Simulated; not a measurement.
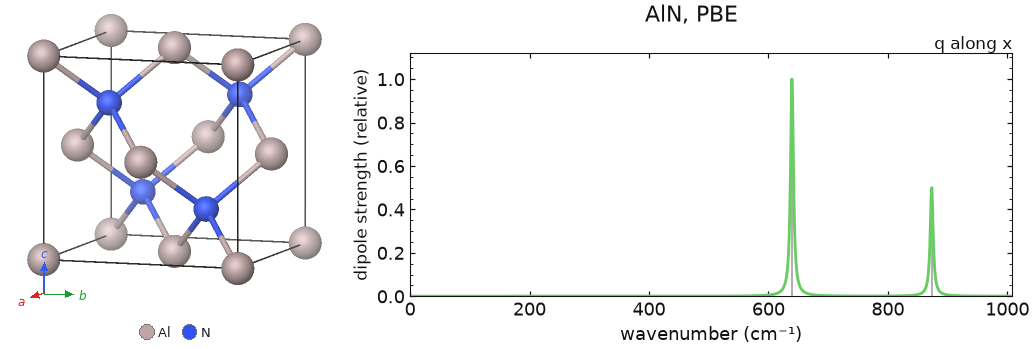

The picture above shows the polar optical modes, transverse and longitudinal, approaching the zone centre along x for AlN, space group F-43m (No. 216). Lines are broadened by Lorentzians of 5.8 cm⁻¹ full width; the spectrum is scaled to its strongest line. The conventional cell is drawn beside the plot.

Structure:
```yaml
crystal:
  lattice:
    - [0.00000, 2.19783, 2.19783]
    - [2.19783, 0.00000, 2.19783]
    - [2.19783, 2.19783, 0.00000]
  atoms:
    - { symbol: Al, position: [0.00000, 0.00000, 0.00000] }
    - { symbol: N, position: [0.75000, 0.75000, 0.75000] }
```

Computed with an electronic-structure code: optical phonons of an insulator on the approach to the zone centre along x, y and z with the field of polar modes, imaginary frequencies are negative; plane waves with PAW datasets. Level: PBE, no spin polarisation.

- wave cutoff: 420 eV
- k mesh: 10×10×10
- occupations: fixed
- pressure: 1 GPa

Which of the stronger lines are transverse and which longitudinal?

Answer. The transverse (TO, twofold) lines lie at 639.4 and the longitudinal (LO) ones at 873.3 cm⁻¹, the same along x, y and z by the cubic symmetry.

Timing: the PBE phonon run behind this took 31 s of wall time on one thread of Arm Neoverse V1, with a peak memory of 0.43 GiB. The command was `dft run input.yaml --threads 1 --pin off --max-ram 3072MiB --backend cpu --events-out ev --progress --plain --runs-dir out`. The host was shared, and the program was a development build.
